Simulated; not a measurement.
# Ti$_{3}$Al: 8 runs along one coordinate

System: Ti$_{3}$Al (Fm-3m, 4 atoms in the cell).
Method: DFT r2SCAN, scalar-relativistic, plane waves, PAW, spin-polarised.

The 8 runs differ only in the geometry, by an even scaling of the cell at fixed fractional positions. The structure derives from a Materials Project entry.

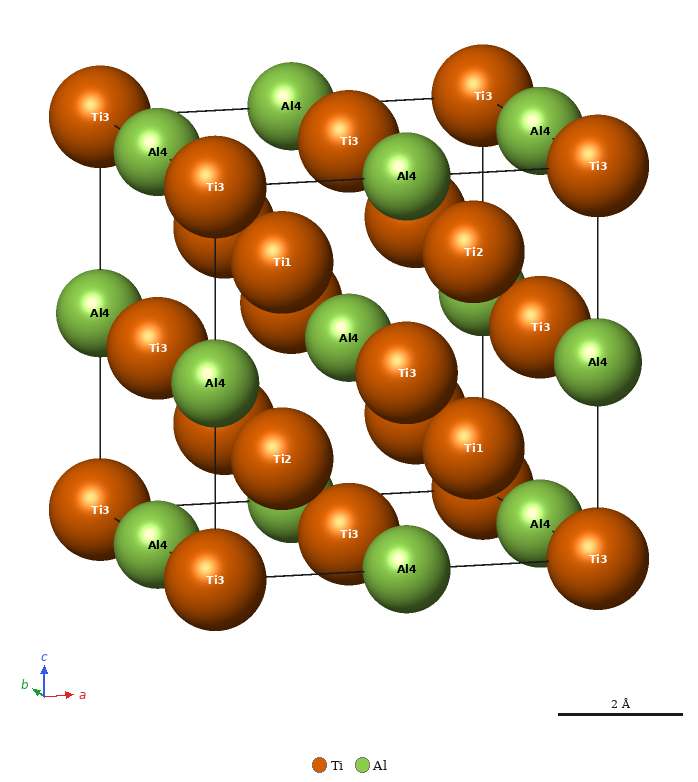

Figure 1. The structure of run 5 (spheres-only view of the cell 4 times as large as that of the calculation, set on its symmetry axes, seen slightly off an axis; atoms are numbered from 1 in the order of the input). An atom can appear more than once, as a periodic image.

### Input of run 5
```yaml
crystal:
  lattice:
    - [0.0, 3.231781, 3.231781]
    - [3.231781, 0.0, 3.231781]
    - [3.231781, 3.231781, 0.0]
  atoms:
    - { symbol: Ti, position: [0.75, 0.75, 0.75], spin: 0.3 }
    - { symbol: Ti, position: [0.25, 0.25, 0.25], spin: 0.3 }
    - { symbol: Ti, position: [0.0, 0.0, 0.0], spin: 1.5 }
    - { symbol: Al, position: [0.5, 0.5, 0.5] }
basis:
  ecutwfc: 500
kpoints:
  mp_grid: { grid: [12, 12, 12] }
hamiltonian:
  xc: r2scan
scf:
  occupations: { method: gaussian, width: 0.1 }
output:
  forces: true
  stress: true
  eigenvalues: true
  populations: true
magnetization:
  spin_polarized: true
```

Command:
```bash
dft run input.yaml --threads 1 --pin off --max-ram 2560MiB --backend cpu --events-out ev --progress --plain --runs-dir out
```

Lattice vectors (Å) and fractional positions of run 5:
```
   0.000000    3.231781    3.231781
   3.231781    0.000000    3.231781
   3.231781    3.231781    0.000000
Ti  0.750000  0.750000  0.750000
Ti  0.250000  0.250000  0.250000
Ti  0.000000  0.000000  0.000000
Al  0.500000  0.500000  0.500000
```

Run 3 differs from it as follows:
```diff
-    - [0.0, 3.231781, 3.231781]
-    - [3.231781, 0.0, 3.231781]
-    - [3.231781, 3.231781, 0.0]
+    - [0.0, 3.1644177605, 3.1644177605]
+    - [3.1644177605, 0.0, 3.1644177605]
+    - [3.1644177605, 3.1644177605, 0.0]
```

### Results, with one run withheld

| run | volume per atom (Å³) | free energy per atom, from the lowest run given (meV) | pressure (GPa) |
| --- | --- | --- | --- |
| 1 | 14.832 | 105.38 | 18.45 |
| 2 | 15.338 | 56.28 | 12.81 |
| 3 | 15.844 | ? | ? |
| 4 | 16.349 | 5.64 | 3.67 |
| 5 | 16.877 | 0.00 | −0.15 |
| 6 | 17.360 | 5.13 | −3.18 |
| 7 | 17.866 | 19.63 | −5.94 |
| 8 | 18.540 | 51.33 | −9.03 |

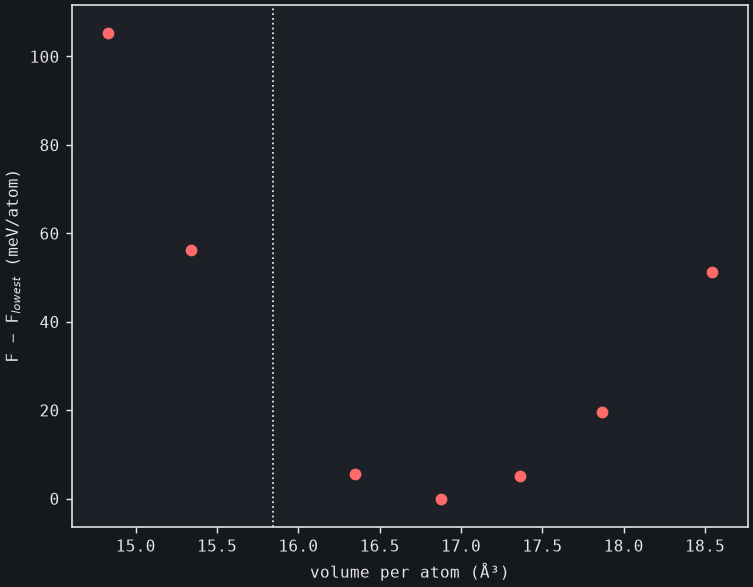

Figure 2. Free energy per atom of the runs given; the dotted line marks run 3.

Fit the runs given and predict run 3.

A cubic polynomial in V^(−2/3) (the Birch–Murnaghan form), fitted to the 7 runs given, misses them by at most 0.04 meV per atom. With x = V^(−2/3) − 0.15330 Å⁻², it reads F = 0.819 + 1375.6 x + 5.7985e+05 x² − 4.791e+05 x³ (meV per atom). At run 3 it gives 23.75 meV per atom, and the run itself gives 23.77. The slope of the fit gives a pressure −dF/dV of 7.90 GPa there, and the run prints 7.91 GPa. The fit has its minimum at 16.855 Å³ per atom, where V d²F/dV² gives 114 GPa: the bulk modulus at this level, since symmetry fixes the shape and the positions.

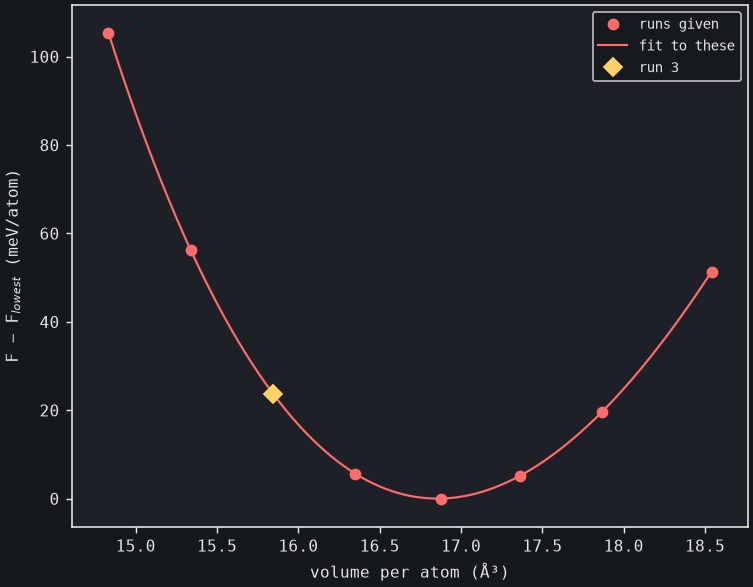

Figure 3. The fit and the withheld run.

### Output, shortened to warnings, some set-up lines, iterations and results (run 3)
```
Basis set: ecut = 500 eV, 1639 PW (Γ), exchange–correlation on 144×144×144 points (64 copies of the dense FFT grid, shifted against one another)
Symmetry: 48 space group operations
k-points: 72 of 1728
Initial density: superposition of atomic densities (chi_scale 0.1, normalization cell)
[...]
SCF iter   1: F=—  HF=-8054.631885 eV  |F-HF|=—  |Δ(HF+E_count)|=         —  Δρ=3.79e-2 (↑3.79e-2 ↓2.40e-2)  dr2=2.16e0  dr2_τ=1.75e-2  dr2_m=1.20e-1  M=1.876 μB ∫|m|=1.922 …
SCF iter   2: F=—  HF=-8054.328316 eV  |F-HF|=—  |Δ(HF+E_count)|=   3.04e-1  Δρ=1.87e-2 (↑1.70e-2 ↓1.87e-2)  dr2=8.04e-1  dr2_τ=3.01e-3  dr2_m=1.23e-2  M=2.100 μB ∫|m|=2.192 …
SCF iter   3: F=—  HF=-8054.165922 eV  |F-HF|=—  |Δ(HF+E_count)|=   1.62e-1  Δρ=8.95e-3 (↑7.36e-3 ↓8.95e-3)  dr2=1.20e-1  dr2_τ=1.05e-3  dr2_m=8.98e-3  M=2.337 μB ∫|m|=2.488 …
SCF iter   4: F=—  HF=-8054.315772 eV  |F-HF|=—  |Δ(HF+E_count)|=         —  Δρ=4.77e-3 (↑4.76e-3 ↓4.77e-3)  dr2=5.59e-2  dr2_τ=3.76e-4  dr2_m=4.21e-4  M=2.424 μB ∫|m|=2.588 …
SCF iter   5: F=—  HF=-8054.354030 eV  |F-HF|=—  |Δ(HF+E_count)|=   3.83e-2  Δρ=3.75e-3 (↑3.70e-3 ↓3.75e-3)  dr2=3.74e-2  dr2_τ=2.25e-4  dr2_m=6.29e-5  M=2.419 μB ∫|m|=2.590 …
[... 6 lines ...]
SCF iter  12: F=—  HF=-8054.388231 eV  |F-HF|=—  |Δ(HF+E_count)|=   2.03e-7  Δρ=1.05e-5 (↑8.90e-6 ↓1.05e-5)  dr2=1.05e-7  dr2_τ=2.77e-9  dr2_m=2.23e-8  M=2.358 μB ∫|m|=2.551 …
SCF iter  13: F=—  HF=-8054.388232 eV  |F-HF|=—  |Δ(HF+E_count)|=   8.59e-7  Δρ=6.15e-6 (↑5.01e-6 ↓6.15e-6)  dr2=2.81e-8  dr2_τ=1.01e-9  dr2_m=9.20e-9  M=2.358 μB ∫|m|=2.550 …
SCF iter  14: F=—  HF=-8054.388232 eV  |F-HF|=—  |Δ(HF+E_count)|=   2.35e-7  Δρ=1.97e-6 (↑1.97e-6 ↓1.85e-6)  dr2=3.72e-9  dr2_τ=1.63e-10  dr2_m=4.85e-10  M=2.358 μB …
SCF iter  15: F=-8054.388232 eV  HF=-8054.388232 eV  |F-HF|=1.23e-8  |Δ(HF+E_count)|=   1.37e-9  Δρ=1.43e-6 (↑1.42e-6 ↓1.43e-6)  dr2=9.73e-10  dr2_τ=6.43e-11  dr2_m=6.80e-10  …
SCF 1 converged in 15 iterations: F = -8054.388232 eV  dr2 = 9.73e-10
this state was not tested for a lower state beside it, because the mixer in use, unlike msr1, does not test its closes by its own steps (another_mixer; see scf.mixing.algorithm and scf.lower_state_search)
SCF converged after 15 iterations
Magnetization: 2.3576 μB (20.6788 up, 18.3212 down)
Absolute magnetization: 2.5810 μB (∫|ρ↑−ρ↓|, with the PAW one-centre terms)
Spin contamination: 0.2017 ħ² per cell (⟨S²⟩ above its minimum at these occupations)
Per-site moments (μB) at R_I (Å): [(0.262948434184572, 1.1304422946216102), (0.26294843418457187, 1.1304422946216104), (1.3003096824701266, 1.1304422946216104), (-0.04705536567586472, 1.1304422946216102)]
Free energy (F): -8054.388232 eV
Harris-Foulkes:  -8054.388232 eV  (|F-HF|=1.23e-8)
Internal energy: -8054.371543 eV  (E = F + TS)
E sigma→0 (E₀):  -8054.379887 eV
Entropy (-TS):   -0.016689 eV (-4.172 meV/atom)
Fermi energy:    12.868460 eV
--- Per-component energies (eV) ---
  E_band       = -493.516458
  E_kinetic    = 848.440978
  E_local      = -2713.829761  (includes V_loc(G=0)·N_el)
  E_nonlocal   = 34.653484
  E_hartree    = 1144.734818
  E_xc         = -318.213665
  E_vxc        = -433.612087  (∫ρ·V_xc dr)
  E_paw        = -3646.002215  (= ΣΔE_a)
  E_vpaw       = -547.565854  (= ΣTr[D̂ρ^β])
  E_aug_tail   = 0.000301  (compensation charges beyond the density's cutoff)
  E_vtau       = 28.927811  (kinetic-family band-sum trace: ∫τ·v_τ [+ j·A + Jᵃ·Aᵃ] dr)
  E_ewald      = -3403.335005
  E_core_change = -0.820479  (= ΣΔE_core)
  E_smearing   = -0.016689  (= −TS)
  E_closure    = 0.000000  (closes the sum)
  Σ components = -8054.388232   (vs F -8054.388232, Δ=0.00e0)
--- Forces (eV/Å), atoms counted from 1 ---
  atom   1  Ti     0.00000000     0.00000000    -0.00000000
  atom   2  Ti     0.00000000     0.00000000    -0.00000000
  atom   3  Ti    -0.00000000     0.00000000    -0.00000000
  atom   4  Al     0.00000000    -0.00000000    -0.00000000
  max |Σ_I F_I| component: 3.70e-17 eV/Å
--- Stress (GPa, compression-positive) ---
        7.912564      -0.000000      -0.000000
       -0.000000       7.912564      -0.000000
        0.000000       0.000000       7.912564
  P = ⅓ Tr σ = 7.9126 GPa (79.126 kbar)
--- Löwdin populations: 4 sites ---
  site symbol       q [e]    m [muB]
     0     Ti     11.5314     0.3178
     1     Ti     11.5314     0.3178
     2     Ti     11.6748     1.6793
     3     Al      3.9137    -0.0605
  spilling = 0.008942 (of n_electrons = 39.000000)
```

Notes: The electronic state found may not be the lowest one. The program warns: no lower state was ruled out.

Timing: 8 timed runs behind this (r2SCAN single point; inputs of 4 atoms) took 2.1 to 7.6 min of wall time each (median 2.9 min), on one thread of AMD EPYC (Zen 3). The hosts were shared with other jobs. The program was a development build.
